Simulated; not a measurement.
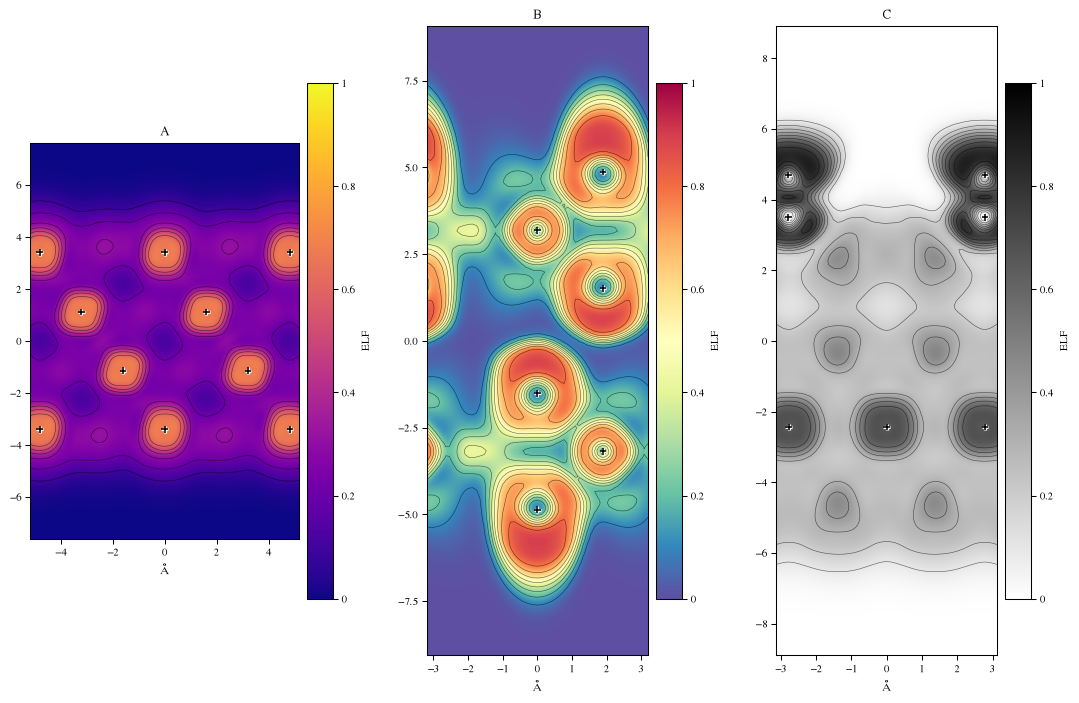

The ELF of 3 systems, each on a plane through atoms (crosses mark nuclei in the plane).

Computed with an electronic-structure code, DFT PBE+D3(BJ), scalar-relativistic, plane waves, PAW.

System 1: MoSe$_{2}$ (slab), the (110) plane of the calculation cell, a cut from vacuum to vacuum. Computed without spin polarisation.

```yaml
crystal:
  lattice:
    - [3.27987, 0.00000, 0.00000]
    - [-1.63993, 2.84045, 0.00000]
    - [0.00000, 0.00000, 45.42317]
  atoms:
    - { symbol: Se, position: [0.33333, 0.66667, 0.39296] }
    - { symbol: Mo, position: [0.66667, 0.33333, 0.42983] }
    - { symbol: Se, position: [0.33333, 0.66667, 0.46669] }
    - { symbol: Se, position: [0.66667, 0.33333, 0.53331] }
    - { symbol: Mo, position: [0.33333, 0.66667, 0.57017] }
    - { symbol: Se, position: [0.66667, 0.33333, 0.60704] }
```

System 2: Pt$_{16}$NO (slab), the (010) plane of the calculation cell, a cut from vacuum to vacuum. Relaxed with some atoms or directions held in place (force components of up to 0.4 eV/Å remain); computed without spin polarisation.

```
Pt N O
1.0
     5.55589    0.00000    0.00000
    -2.77794    4.81154    0.00000
     0.00000    0.00000   26.96455
Pt N O
16 1 1
Direct
  0.33333 0.16667 0.31523
  0.33333 0.66667 0.31523
  0.83333 0.16667 0.31523
  0.83333 0.66667 0.31523
  0.66667 0.33333 0.39935
  0.66667 0.83333 0.39935
  0.16667 0.33333 0.39935
  0.16667 0.83333 0.39935
  0.00020 0.49809 0.48290
  0.00024 0.00048 0.48290
  0.49788 0.49809 0.48290
  0.49947 0.99894 0.48638
  0.33576 0.67151 0.57174
  0.33591 0.16121 0.57185
  0.83237 0.66474 0.56585
  0.82529 0.16121 0.57185
  0.16565 0.33130 0.61927
  0.16586 0.33172 0.66382
```

System 3: Pt (slab), the (110) plane of the calculation cell, a cut from vacuum to vacuum. 

Match each panel to its system.

Answer. Panel A is system 3, Pt: the plane holds Pt. Pt–Pt (2.78 Å): the ELF is about 0.25 at the midpoint (no shared electron pair shows on this line). Panel B is system 1, MoSe$_{2}$: the plane holds Se and Mo. Mo–Se (2.53 Å): the ELF is about 0.50 at the midpoint. Panel C is system 2, Pt$_{16}$NO: the plane holds Pt, N and O. N–O (1.20 Å): the ELF peaks at about 0.85 between the atoms.

Time and hardware: 3 timed runs behind this (inputs of 6 to 18 atoms) took 8 s to 15 min of wall time each, on 4 threads of Arm Neoverse V2 or Intel Xeon Platinum 8488C (Sapphire Rapids). Launch command: `dft run input.yaml --threads 4 --pin off --max-ram 10240MiB --backend cpu --events-out ev --progress --plain --runs-dir out`. The hosts were shared, so the times are rough. The program was a development build.
